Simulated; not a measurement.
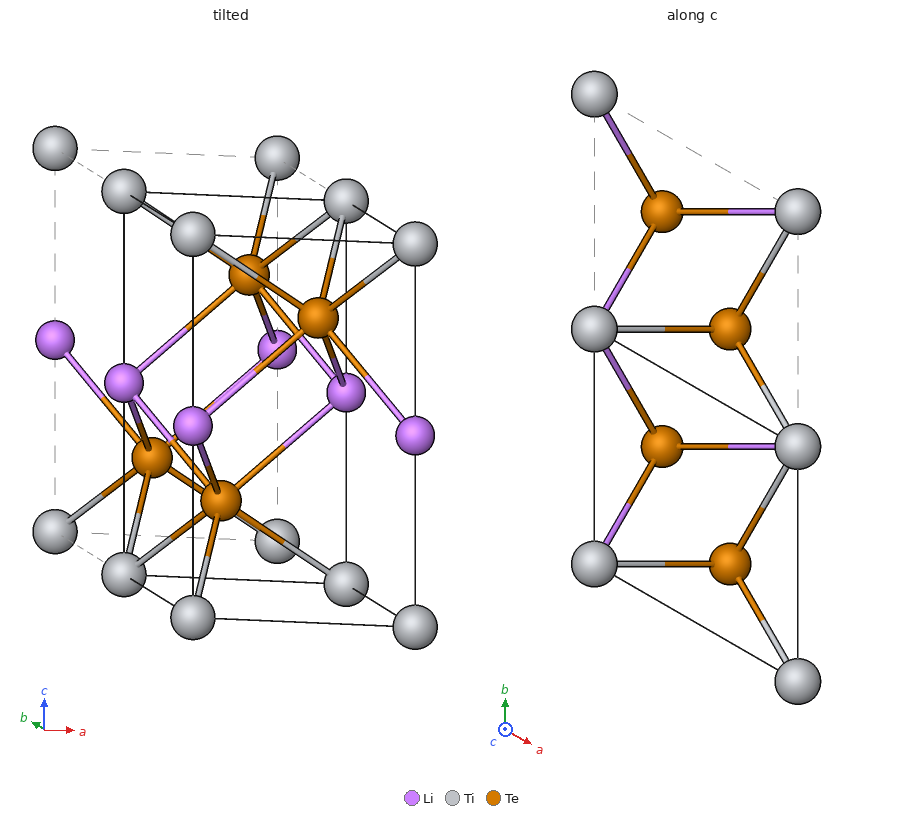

Structure drawing (ball-and-stick), viewed slightly off an axis and along the c axis. The solid frame is a single conventional unit cell within a 1×2×1 block.

In words:

The solid is LiTiTe2. The lattice is primitive hexagonal and the space group P-3m1 (No. 164). Atoms per cell: 4 (1 Li, 1 Ti, 2 Te). Li is coordinated by six Te in an octahedral arrangement. Each Ti is bonded to six Te in an octahedral arrangement. Te bonds to three Li and three Ti in a distorted trigonal prismatic arrangement. With all bonds counted the structure is a three-dimensional framework. Leaving out the bonds to Li, what remains is TiTe2 layers parallel to (001).

Starting structure: a structure listed in the Materials Project. The cell was then strained or its atoms displaced on purpose. A calculation with the program used it as input.

At this level of theory the run's own cell isn't at rest (stretched, at -5 GPa), so its distances can differ from those at equilibrium, the more so the softer the solid.

Run time: the run behind this (4 atoms in its input) took 14 s on 2 threads of Arm Neoverse V2, with a peak memory of 0.58 GiB. Launch command: `dft run input.yaml --threads 2 --pin off --max-ram 6144MiB --backend cpu --events-out ev --progress --plain --runs-dir out`. The host was shared, so the time is rough. The program was a development build.
